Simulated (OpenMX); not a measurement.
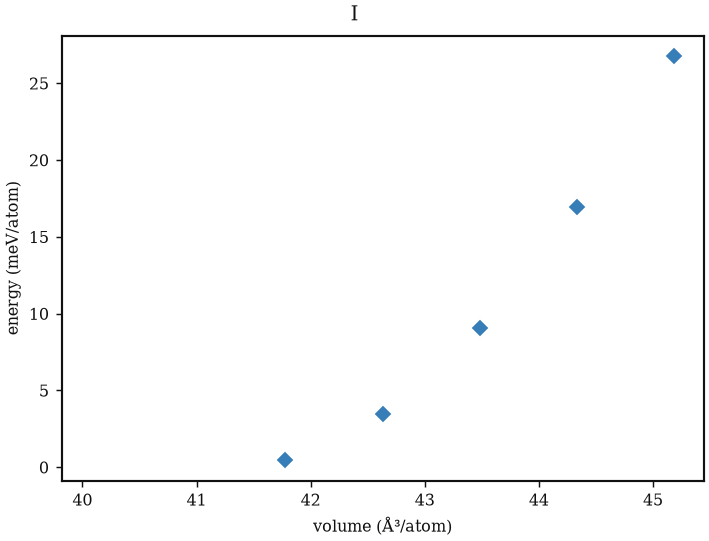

The picture above shows the energy against volume for I, space group Cmce (No. 64).

Cell as given: a = 4.353 Å, b = 4.353 Å, c = 9.793 Å, α = 90.00°, β = 90.00°, γ = 66.76°; 4 atoms.

Computed with OpenMX 3.8.5: DFT in numerical atomic orbitals with pseudopotentials, no spin polarisation; energies at scaled volumes of the given cell, shape and fractions fixed, counted from the fit's minimum, third-order Birch-Murnaghan fit. Level: LDA.

- k mesh: 7×7×3
- occupations: Fermi–Dirac
- smearing width: 0.05 eV
- potentials: OpenMX 2013 LDA set
- program settings: basis standard, basis files I I7.0-s3p2d2f1, grid cutoff 4081.71 eV, grid points 42-42-100

The points at volume 40.07 Å³/atom and 40.93 Å³/atom are left out of the plot. What values does the calculation give there?

```json
{"volume (Å³/atom)": "40.07", "energy (meV/atom)": "3.52"}
{"volume (Å³/atom)": "40.93", "energy (meV/atom)": "0.33"}
```

Keep in mind: the atomic fractions, and in a volume scan the shape, are frozen while scaling, which makes layered, chain and framework solids too stiff.

Cost: 7 of the runs behind this (LDA single point; inputs of 4 atoms) needed 71 to 82 s of wall time each (median 76 s), on one thread of Arm Neoverse V2. Launch command: `openmx I.dat -nt 1 > I.std`. The hosts were shared with other jobs, which can slow a run.
